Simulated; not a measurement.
**Energy of AlGaP2 along an even scaling of the cell**

System: AlGaP2 (4 atoms in the cell).
Method: DFT LDA, scalar-relativistic, plane waves, PAW, PAW set soft_1, no spin polarisation.

The 6 runs differ only in the geometry, by an even scaling of the cell at fixed fractional positions. The structure derives from a Materials Project entry.

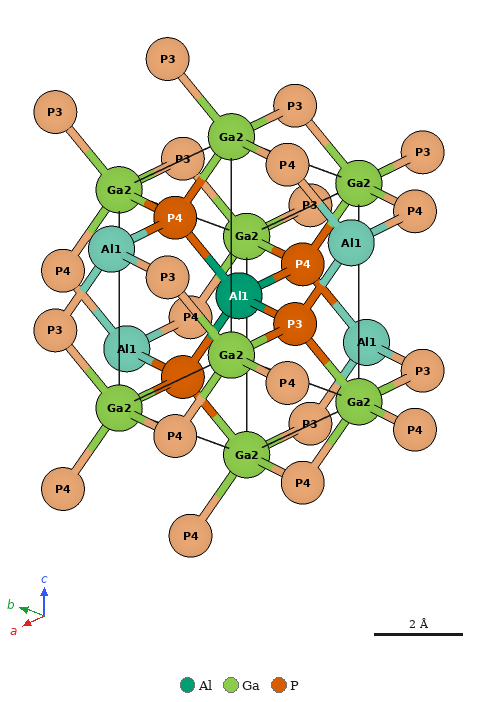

Figure 1. The structure of run 4 (ball-and-stick view of the cell of the calculation, seen at an oblique angle; neighbours outside the cell are drawn fainter; atoms are numbered from 1 in the order of the input).

### Input of run 4
```yaml
crystal:
  lattice:
    - [3.862767849, 0.0, 0.0]
    - [0.0, 3.862767849, 0.0]
    - [0.0, 0.0, 5.4580881957]
  atoms:
    - { symbol: Al, position: [0.5, 0.5, 0.5] }
    - { symbol: Ga, position: [0.0, 0.0, 0.0] }
    - { symbol: P, position: [0.0, 0.5, 0.2492258551] }
    - { symbol: P, position: [0.5, 0.0, 0.7507741449] }
basis:
  ecutwfc: 420
kpoints:
  mp_grid: { grid: [8, 8, 6] }
hamiltonian:
  xc: lda
  pseudopotentials: { kind: paw, paw: { folder: soft_1 } }
scf:
  occupations: { method: gaussian, width: 0.05 }
output:
  forces: true
  stress: true
  eigenvalues: true
```

Command:
```bash
dft run input.yaml --threads 1 --pin off --max-ram 2048MiB --backend cpu --events-out ev --progress --plain --runs-dir out
```

Run 5 differs from it as follows:
```diff
-    - [3.862767849, 0.0, 0.0]
-    - [0.0, 3.862767849, 0.0]
-    - [0.0, 0.0, 5.4580881957]
+    - [3.8959367725, 0.0, 0.0]
+    - [0.0, 3.8959367725, 0.0]
+    - [0.0, 0.0, 5.5049558608]
```

### Results, with one run withheld

| run | volume per atom (Å³) | free energy per atom, from the lowest run given (meV) | pressure (GPa) | gap on the mesh (eV) |
| --- | --- | --- | --- | --- |
| 1 | 18.245 | 37.86 | 9.00 | 1.24 |
| 2 | 18.774 | 13.93 | 5.58 | 1.31 |
| 3 | 19.302 | 0.56 | 2.61 | 1.37 |
| 4 | 20.360 | 0.00 | −2.21 | 1.48 |
| 5 | 20.889 | ? | ? | ? |
| 6 | 21.418 | 27.18 | −5.85 | 1.43 |

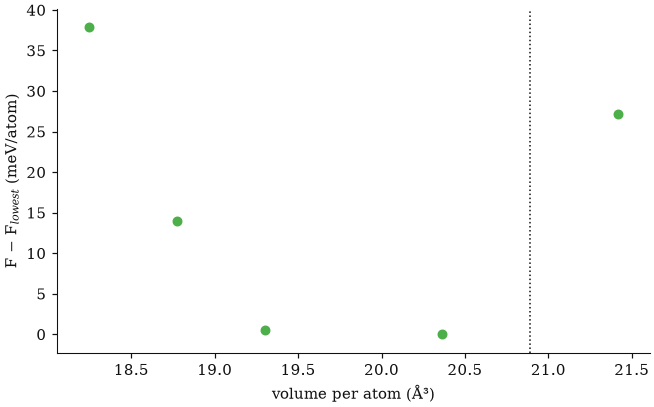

Figure 2. Free energy per atom of the runs given; the dotted line marks run 5.

Fit the runs given and predict run 5.

A cubic polynomial in V^(−2/3) (the Birch–Murnaghan form), fitted to the 5 runs given, misses them by under 0.01 meV per atom. With x = V^(−2/3) − 0.13772 Å⁻², it reads F = −2.626 + 1695.4 x + 6.7517e+05 x² + 7.0358e+05 x³ (meV per atom). At run 5 it gives 10.59 meV per atom, and the run itself gives 10.60. The slope of the fit gives a pressure −dF/dV of −4.16 GPa there, and the run prints −4.16 GPa. The fit has its minimum at 19.837 Å³ per atom, where V d²F/dV² gives 89.9 GPa. Cell shape and fractional positions are held, so this is the stiffness under even scaling; the relaxed bulk modulus wasn't computed. The gap on the mesh lies between 1.24 eV (run 1) and 1.51 eV (run 5); run 5 has 1.51 eV. These are gaps of this functional on this mesh, which can miss the band edges; they aren't the measured gap.

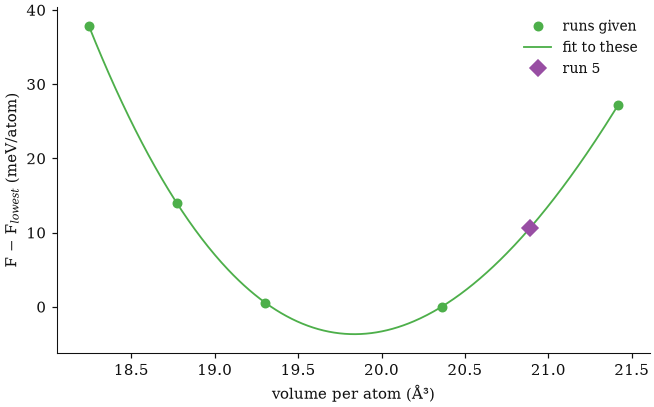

Figure 3. The fit and the withheld run.

### Output, shortened to warnings, some set-up lines, iterations and results (run 5)
```
Warning: [file] the record states the generating functional pbe (its physics header spells it `PBE`), which answers neither for hamiltonian.xc's functional nor for the lda family's — results may be inconsistent (PPs are generated against a specific XC)
Warning: [file] the record states the generating functional pbe (its physics header spells it `PBE`), which answers neither for hamiltonian.xc's functional nor for the lda family's — results may be inconsistent (PPs are generated against a specific XC)
Warning: [file] the record states the generating functional pbe (its physics header spells it `PBE`), which answers neither for hamiltonian.xc's functional nor for the lda family's — results may be inconsistent (PPs are generated against a specific XC)
Basis set: ecut = 420 eV, 1659 PW (Γ)
Symmetry: 8 space group operations
k-points: 60 of 384 (time reversal used)
Initial density: superposition of atomic densities (chi_scale 0.1, normalization cell, long waves kept (reshape's long-wave potential 0.01 eV rms))
[...]
SCF iter   1: F=—  HF=-5674.270769 eV  |F-HF|=—  |Δ(HF+E_count)|=         —  Δρ=4.42e-2  dr2=1.62e0  ethr=3.10e-3  ⟨swp⟩=7.2  Hψ=6549  notcnv=0
SCF iter   2: F=—  HF=-5673.790453 eV  |F-HF|=—  |Δ(HF+E_count)|=   4.80e-1  Δρ=1.86e-2  dr2=1.81e-1  ethr=3.10e-3  ⟨swp⟩=3.0  Hψ=2273  notcnv=0
SCF iter   3: F=—  HF=-5673.745091 eV  |F-HF|=—  |Δ(HF+E_count)|=   4.54e-2  Δρ=5.38e-3  dr2=2.09e-2  ethr=6.96e-4  ⟨swp⟩=2.7  Hψ=1662  notcnv=0
SCF iter   4: F=—  HF=-5673.738819 eV  |F-HF|=—  |Δ(HF+E_count)|=   6.27e-3  Δρ=1.63e-3  dr2=1.87e-3  ethr=8.04e-5  ⟨swp⟩=2.0  Hψ=2039  notcnv=0
SCF iter   5: F=—  HF=-5673.738016 eV  |F-HF|=—  |Δ(HF+E_count)|=   8.02e-4  Δρ=4.14e-4  dr2=1.68e-4  ethr=7.21e-6  ⟨swp⟩=2.0  Hψ=1803  notcnv=0
SCF iter   6: F=—  HF=-5673.737976 eV  |F-HF|=—  |Δ(HF+E_count)|=   4.05e-5  Δρ=1.11e-4  dr2=2.86e-5  ethr=6.46e-7  ⟨swp⟩=2.2  Hψ=1423  notcnv=0
SCF iter   7: F=—  HF=-5673.737965 eV  |F-HF|=—  |Δ(HF+E_count)|=   1.12e-5  Δρ=2.74e-5  dr2=2.57e-7  ethr=1.10e-7  ⟨swp⟩=2.9  Hψ=1936  notcnv=0
SCF iter   8: F=-5673.737965 eV  HF=-5673.737965 eV  |F-HF|=8.60e-9  |Δ(HF+E_count)|=   1.13e-8  Δρ=5.44e-6  dr2=1.89e-8  ethr=3.85e-10  ⟨swp⟩=7.5  Hψ=5509  notcnv=0
SCF 1 converged in 8 iterations: F = -5673.737965 eV  dr2 = 1.89e-8
SCF converged after 8 iterations
Free energy (F): -5673.737965 eV
Harris-Foulkes:  -5673.737965 eV  (|F-HF|=8.60e-9)
Internal energy: -5673.737965 eV  (E = F + TS)
E sigma→0 (E₀):  -5673.737965 eV
Fermi energy:    6.271925 eV
--- Per-component energies (eV) ---
  E_band       = -75.996422
  E_kinetic    = 271.298386
  E_local      = -2082.517863  (includes V_loc(G=0)·N_el)
  E_nonlocal   = -13.275087
  E_hartree    = 1193.649024
  E_xc         = -244.312827
  E_vxc        = -207.788713  (∫ρ·V_xc dr)
  E_paw        = -3419.608765  (= ΣΔE_a)
  E_vpaw       = -431.006856  (= ΣTr[D̂ρ^β])
  E_aug_tail   = -0.000223  (compensation charges beyond the density's cutoff)
  E_ewald      = -1380.989509
  E_core_change = 2.018901  (= ΣΔE_core)
  E_smearing   = -0.000000  (= −TS)
  E_closure    = 0.000000  (closes the sum)
  Σ components = -5673.737965   (vs F -5673.737965, Δ=0.00e0)
--- Forces (eV/Å), atoms counted from 1 ---
  atom   1  Al    -0.00000000     0.00000000     0.00000000
  atom   2  Ga    -0.00000000     0.00000000     0.00000000
  atom   3  P      0.00000000     0.00000000     0.01510882
  atom   4  P      0.00000000     0.00000000    -0.01510882
  max |Σ_I F_I| component: 1.91e-17 eV/Å
--- Stress (GPa, compression-positive) ---
       -4.160873       0.000000      -0.000000
        0.000000      -4.160873       0.000000
       -0.000000       0.000000      -4.157461
  P = ⅓ Tr σ = -4.1597 GPa (-41.597 kbar)
```

Warnings of the run: the PAW datasets were made with another functional.

Timing: 6 timed runs behind this (LDA single point; inputs of 4 atoms) took 16 to 19 s of wall time each (median 17 s), on one thread of Arm Neoverse N1. The hosts were shared, and the program was a development build.
